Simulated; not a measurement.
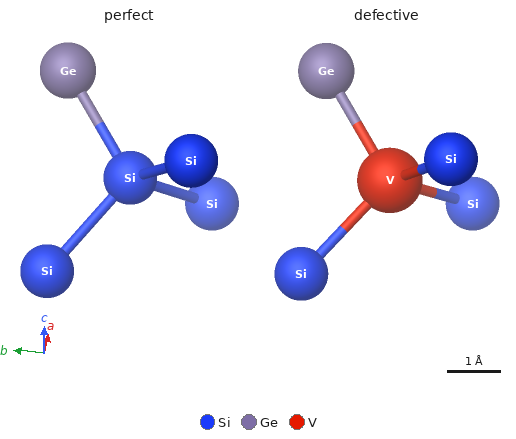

Left: perfect Si7Ge. Right: the same region with one point defect, after relaxing the atoms in a supercell of 32 sites. Style: ball-and-stick. Shown: the atoms within 3.8 Å of one point, from a free direction.

Theory: DFT PBE, scalar-relativistic, plane waves, PAW. Settings: plane-wave cutoff 420 eV; k-point mesh 3 × 3 × 3; occupations gaussian; smearing width 0.02 eV; collinear spin. The cell is small and the k-mesh coarse, so the numbers are rough. A uniform background neutralises the charged cell. The axes drawn are those of the host's conventional cell.

Question: What kind of defect was made?

Answer: A silicon atom is replaced by vanadium.

The charge state of the cell is +1.

Question: What does the relaxation do around it?

Answer: In the host the Si atom has 3 Si at 2.37 Å, 1 Ge at 2.41 Å; the V atom ends with 3 Si at 2.44 Å, 1 Ge at 2.46 Å. Of the host's atoms, a silicon atom moves furthest from its site, by 0.09 Å. The V atom itself moves about 0.06 Å from where it was put, the exact value depending on how a shift of the host is counted. The cell ends without a net magnetic moment.

Wall time of the runs with 32 atoms in the input, where recorded: PBE single point, 4.3 s on 4 threads of AMD EPYC 9R45 (Zen 5); PBE relaxation, 3.8 min on 4 threads of Arm Neoverse V1. This isn't a like-for-like benchmark. The machines were shared, so the times are rough. The program was a development build.
